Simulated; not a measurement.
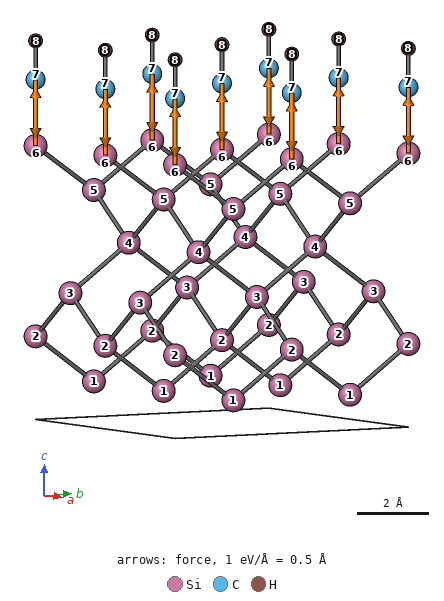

Starting geometry of a slab of composition Si6HC (cut from the Fd-3m phase) with the computed forces as orange arrows. The picture is a ball-and-stick view of the 2 × 2 repeat of the cell, outlined in the plane, without the vacuum, seen from a free direction.

Case: CH put at a top Si site. The slab is the (1 0 0) face of Si with CH on it. 3 atoms are held fixed.

Method: DFT PBEsol, scalar-relativistic, plane waves, PAW.

Input
```yaml
crystal:
  lattice:
    - [3.8417168269, 0.0, 0.0]
    - [0.0, 3.8417168269, 0.0]
    - [0.0, 0.0, 26.8912600493]
  atoms:
    - { symbol: Si, position: [0.0, 0.5, 0.3160878287] }
    - { symbol: Si, position: [0.0, 0.0, 0.3665968791] }
    - { symbol: Si, position: [0.5, 0.0, 0.4171059295] }
    - { symbol: Si, position: [0.5, 0.5, 0.4673192959] }
    - { symbol: Si, position: [0.0, 0.5, 0.5179111949] }
    - { symbol: Si, position: [0.0, 0.0, 0.5674347398] }
    - { symbol: C, position: [0.0, 0.0, 0.6373459302], spin: 1.0 }
    - { symbol: H, position: [0.0, 0.0, 0.6782514139] }
basis:
  ecutwfc: 420
kpoints:
  mp_grid: { grid: [8, 8, 1] }
hamiltonian:
  xc: pbesol
scf:
  occupations: { method: gaussian, width: 0.05 }
output:
  forces: true
  eigenvalues: true
  populations: true
  write_density: true
  write_potential: true
  elf: true
  volumetric_format: npy
magnetization:
  spin_polarized: true
relax:
  adjacent_minimum: "off"
  f_tol: 0.03
  max_steps: 70
  constraints: [{ sites: [0, 1, 2] }]
efield:
  axis: 3
  dipole_correction: true
  ramp_width: 0.04
```

Launched with:
```bash
dft run input.yaml --threads 1 --pin off --max-ram 2560MiB --backend cpu --events-out ev --progress --plain --runs-dir out
```

Question: What follows when this structure is relaxed?

Answer: It isn't relaxed: the largest force vector, on C atoms, is 3.35 eV/Å. The final displacements follow the starting forces only in part (cosine between the two patterns 0.52). Over 5 geometry steps the energy falls by 0.459 eV per cell of the calculation. The largest force component left free by the constraints goes from 3.4 to 0.0015 eV/Å. The largest move is that of H8, 0.22 Å along the normal (−c). Largest moves by element: H 0.22 Å, C 0.21 Å, Si 0.01 Å. The cell doesn't change. Near-neighbour distances that change, for instance: Si6–C7 1.880 → 1.682 Å, C7–H8 1.100 → 1.084 Å, Si5–Si6 2.337 → 2.325 Å.

Limits of the set-up: the periodic images lie only 3.8 Å apart, so the values are limited by the cell's size.

Time and hardware: the PBEsol relaxation behind this (8 atoms in its input) took 5.6 min (wall time) on one thread of Arm Neoverse V2, with a peak memory of 0.8 GiB. The host was shared, and the program was a development build.
